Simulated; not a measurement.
Program: an electronic-structure code.

```
crystal:
  lattice:
    - [4.99650176, 0.0, 0.0]
    - [-2.49825088, 4.32709746, 0.0]
    - [0.0, 0.0, 5.457]
  atoms:
    - { symbol: Si, position: [0.5, 0.0, 0.0] }
    - { symbol: Si, position: [0.5, 0.5, 0.33333333] }
    - { symbol: Si, position: [0.0, 0.5, 0.66666667] }
    - { symbol: O, position: [0.4152, 0.2076, 0.16666667] }
    - { symbol: O, position: [0.2076, 0.4152, 0.5] }
    - { symbol: O, position: [0.7924, 0.2076, 0.83333333] }
    - { symbol: O, position: [0.5848, 0.7924, 0.16666667] }
    - { symbol: O, position: [0.7924, 0.5848, 0.5] }
    - { symbol: O, position: [0.2076, 0.7924, 0.83333333] }
hamiltonian:
  xc: r2scan
  pseudopotentials: { kind: paw }
basis:
  ecutwfc: 500
kpoints:
  mp_grid: { grid: [4, 4, 4] }
scf:
  occupations: { method: gaussian, width: 0.1 }
  lower_state_search: "off"
  algorithm: density_mixing
  max_iter: 50
  mixing: { algorithm: anderson, ndim: 2, beta: 0.02, preconditioner: none }
output:
  forces: true
  stress: true
```

Run as:
```bash
dft run input.yaml --threads 2 --pin off --max-ram 5120MiB --backend cpu --events-out ev --progress --plain --runs-dir out
```

SiO₂ (P6_222, 9 atoms in the cell); DFT, r2SCAN, PAW, plane waves, scalar-relativistic; cutoff 500 eV, 4×4×4 k-mesh, Gaussian smearing of 0.1 eV.

**What does the convergence history look like?**

The run gave up at step 50 without converging. The residual is still falling at the last step (down to 2.2 × 10⁻⁵). This run used: Anderson, beta 0.02, history 2, no preconditioner. The same cell with default SCF settings converged in 7 iterations.

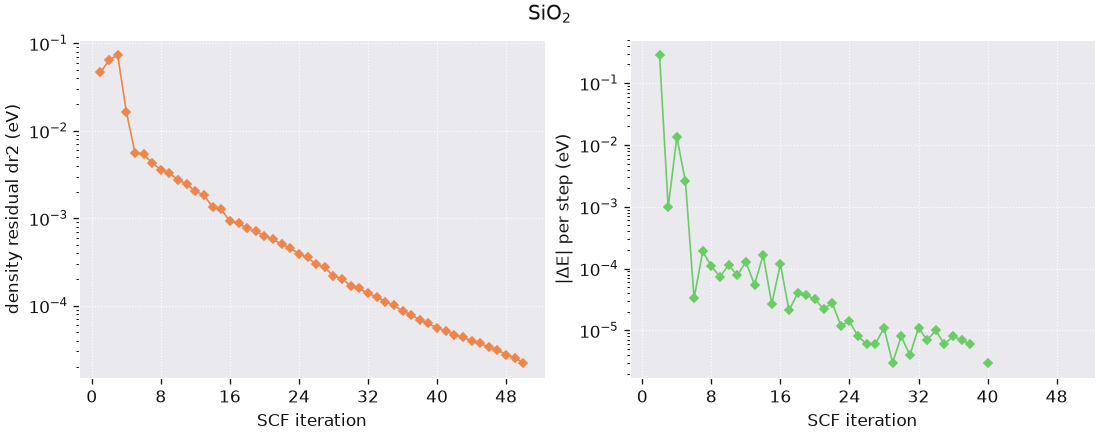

SCF iterations of a calculation: density residual dr2, step-to-step change of the Harris–Foulkes energy. Energy differences below 3 × 10⁻⁶ eV aren't drawn. The starting density is a sum of atomic densities corrected by a trained network.

Timing: of two timed runs behind this (inputs of 9 atoms; 1 unconverged or failed), the shorter lasted 5.6 s of wall time and the longer 23 s, on 2 threads of Arm Neoverse V2. The hosts were shared with other jobs. The program was a development build.
